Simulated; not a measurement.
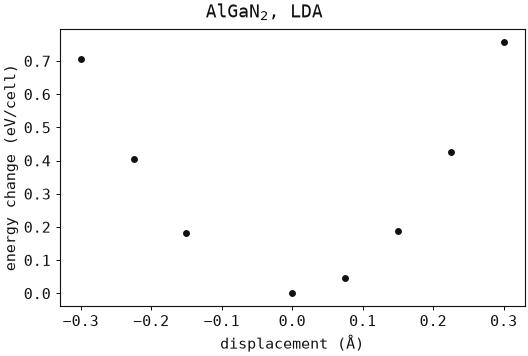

Plotted: energy change against displacement for AlGaN₂, space group P3m1 (No. 156).

Starting cell:
```
CELL_PARAMETERS angstrom
3.11940 0.00000 0.00000
-1.55970 2.70148 0.00000
0.00000 0.00000 5.05209
ATOMIC_POSITIONS crystal
Al 0.00000 0.00000 0.99952
Ga 0.66667 0.33333 0.49720
N 0.66667 0.33333 0.11284
N 0.00000 0.00000 0.62684
```

How it was computed, with an electronic-structure code: all atoms of one element of a crystal moved along a line, all else fixed, by plane-wave density functional theory with PAW datasets, free energies less that of the undisturbed cell, pressure positive in compression; scalar-relativistic. Level: LDA, no spin polarisation.

wave cutoff 420 eV; k mesh 12×12×6; occupations Gaussian; smearing width 0.05 eV; k shift (0, 0, 0) (mesh steps); start relaxed; moved element Ga; direction (0.5774, 0.5774, 0.5774) (Cartesian unit vector).

From this curve and the settings, what does the calculation give for the force along the direction (sum over moved atoms), pressure and gap on the k mesh at the same points?

The force along the direction (sum over moved atoms) falls from 4.51 eV/Å at displacement −0.300 Å to −5.05 eV/Å at 0.300 Å, and changes sign near 0.00 Å. The pressure goes from 5.016 GPa at displacement −0.300 Å to 6.421 GPa at 0.300 Å, not monotonically, with a low of −0.002 GPa at 0.000 Å. The gap on the k mesh stays open and runs from 2.212 eV at displacement −0.300 Å to 2.871 eV at 0.300 Å, with its largest value, 3.087 eV, at 0.000 Å.

```csv
displacement (Å),force along the direction (sum over moved atoms) (eV/Å),pressure (GPa),gap on the k mesh (eV)
-0.300,4.51,5.016,2.212
-0.225,3.51,2.833,2.440
-0.150,2.40,1.223,2.668
0.000,0.00,-0.002,3.087
0.075,-1.26,0.475,3.052
0.150,-2.52,1.708,2.992
0.225,-3.79,3.695,2.930
0.300,-5.05,6.421,2.871
```

Run times: 8 of the runs behind this (LDA single point; inputs of 4 atoms) took 6.2 s to 2.3 min of wall time each (median 69 s), on 1 to 2 threads of AMD EPYC (Zen 3) or Intel Xeon at 2.5 GHz (Skylake/Cascade Lake). Launch command of the longest: `dft run input.yaml --threads 1 --pin off --max-ram 2560MiB --backend cpu --events-out ev --progress --plain --runs-dir out`. The hosts were shared, and the program was a development build.
